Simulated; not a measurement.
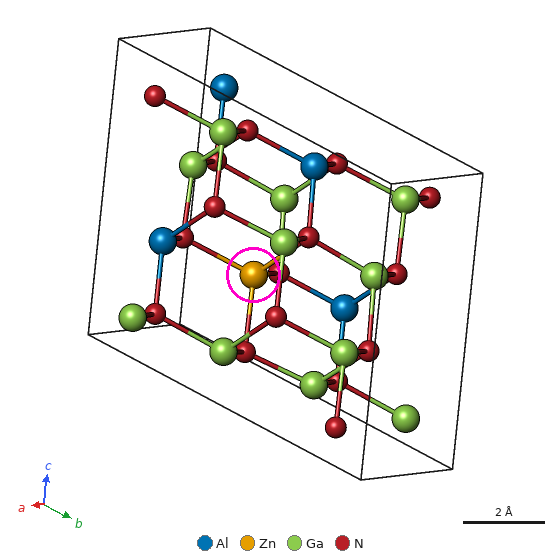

View from a general direction, drawn as a ball-and-stick model. The outline marks the supercell. The host is AlGa3N4, in a cell of 32 sites, and the cell carries a charge of -1. A ring marks the defect's site.

Q: What defect is present?

A: Zinc on a gallium site (a substitutional impurity). It is bonded to four N in a tetrahedral arrangement at about 2.0 Å.

The atoms were relaxed in the host's cell with the program, DFT PBEsol, scalar-relativistic, plane waves, PAW.

Timing: the PBEsol relaxation behind this (32 atoms in its input) took 22 s on 4 threads of virtual AMD Turin (Zen 5), with a peak memory of 1.2 GiB. The machine was shared, so the time is rough. The program was a development build.
